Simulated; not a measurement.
System: KBr.

Space group Pm-3m. The cell comes from a database of computed structures, not from a measurement.

```xyz
2
Lattice="4.0435 0.0000 0.0000 0.0000 4.0435 0.0000 0.0000 0.0000 4.0435" Properties=species:S:1:pos:R:3 pbc="T T T"
K     0.0000    0.0000    0.0000
Br    2.0217    2.0217    2.0217
```

All numbers below come from an electronic-structure code, DFT PBE, scalar-relativistic, plane waves, PAW.

Which states lie at the band edges, or at the Fermi level if it is a metal?

It is gapped, with a Kohn–Sham gap of 3.9 eV on the k-point mesh. The top of the valence band: Br 4p (over 95 %) by Löwdin projection on a minimal orbital set; in space Br over 95 % and K little. The bottom of the conduction band: K 4s (75 %) and Br 4s (25 %) by Löwdin projection on a minimal orbital set; in space Br about 60 % and K about 40 %. The two measures disagree here: the projection uses a minimal set of atomic orbitals, while the spatial cells share out diffuse density by volume.

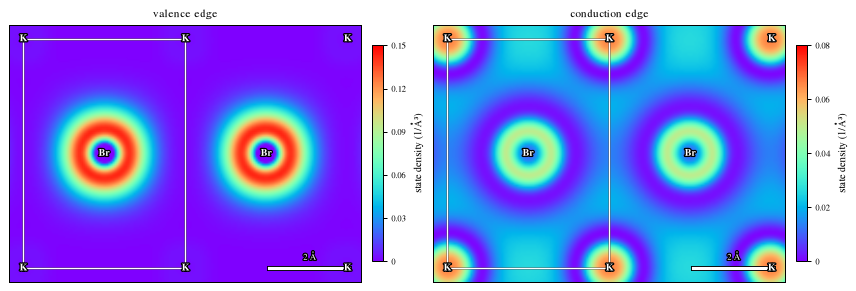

Computed densities of these states (windows −0.6 to 0.0 eV and +3.8 to +4.5 eV about the valence-band maximum) on the (101) plane of the conventional cell.

Core electrons are frozen (PAW), so the fields are smoothed inside the atomic spheres.

Run time: 3.8 s on 1 thread of Arm Neoverse N1 (shared host), peak memory 0.3 GiB.
